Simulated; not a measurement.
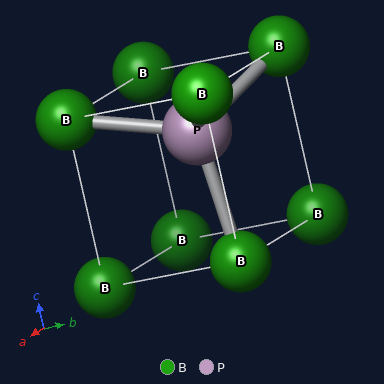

System: a slab cut from BP (slab content B₅P₄), space group F-43m (No. 216). The picture shows the bulk cell.

Structure:
```
CELL_PARAMETERS angstrom
0.00000 2.27415 2.27415
2.27415 0.00000 2.27415
2.27415 2.27415 0.00000
ATOMIC_POSITIONS crystal
B 0.00000 0.00000 0.00000
P 0.75000 0.75000 0.75000
```

How it was computed, with an electronic-structure code: spacing and rumpling of the atomic planes of a slab cut from the relaxed bulk cell along the Miller plane (conventional indices), bottom to top, after all atoms relax, plane waves with PAW datasets, Γ-centred k mesh. Level: PBE, no spin polarisation.

- space group in which the indices count: 216
- Miller index h: 1
- Miller index k: 0
- Miller index l: 0
- top plane: B
- bottom plane: B
- planes: 9
- surface cell: (1, 1)
- slab thickness as cut: 9.1 Å
- vacuum: 15 Å
- surface area: 10.34 Å²
- surface a: 3.216 Å
- surface b: 3.216 Å
- surface angle: 90 °
- slab atoms: 9
- excess atoms: B1
- wave cutoff: 420 eV
- k mesh: 8×8×1
- occupations: Gaussian
- smearing width: 0.05 eV
- boundary: dipole corrected

Predict the spacing change of each pair of planes. The cases: 1–2; 2–3; 3–4; 4–5; 5–6; 6–7; 7–8; 8–9.

The least value, −0.194 Å, is that of 1–2 and 8–9, and the largest, 0.033 Å, that of 2–3 and 7–8.

| pair of planes | spacing change (Å) | spacing to next (Å) | content of the two planes |
| --- | --- | --- | --- |
| 1–2 | −0.194 | 0.943 | B and P |
| 2–3 | 0.033 | 1.170 | P and B |
| 3–4 | −0.016 | 1.121 | B and P |
| 4–5 | 0.003 | 1.140 | P and B |
| 5–6 | 0.003 | 1.140 | B and P |
| 6–7 | −0.016 | 1.121 | P and B |
| 7–8 | 0.033 | 1.170 | B and P |
| 8–9 | −0.194 | 0.943 | P and B |

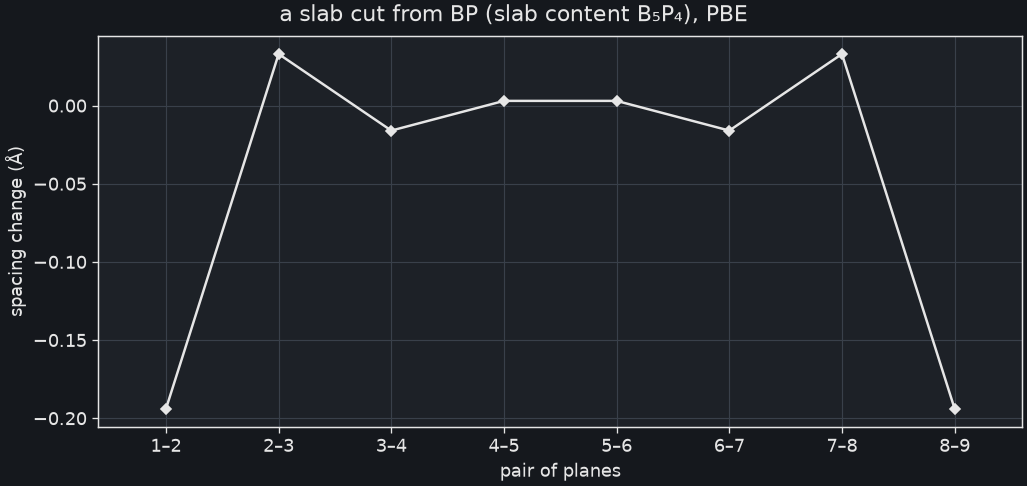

Note: polar or open-shell cut of an insulator, not reconstructed; xc potential rough in thin density.

Wall times, where recorded: PBE cell relaxation (2 atoms), 5.8 s; PBE single point (9 atoms), 22 s; PBE relaxation (9 atoms), 1.9 min. They ran on one thread of Arm Neoverse V1. Launch command: `dft run input.yaml --threads 1 --pin off --max-ram 2560MiB --backend cpu --events-out ev --progress --plain --runs-dir out`. This isn't a like-for-like benchmark. The hosts were shared, so the times are rough. The program was a development build.
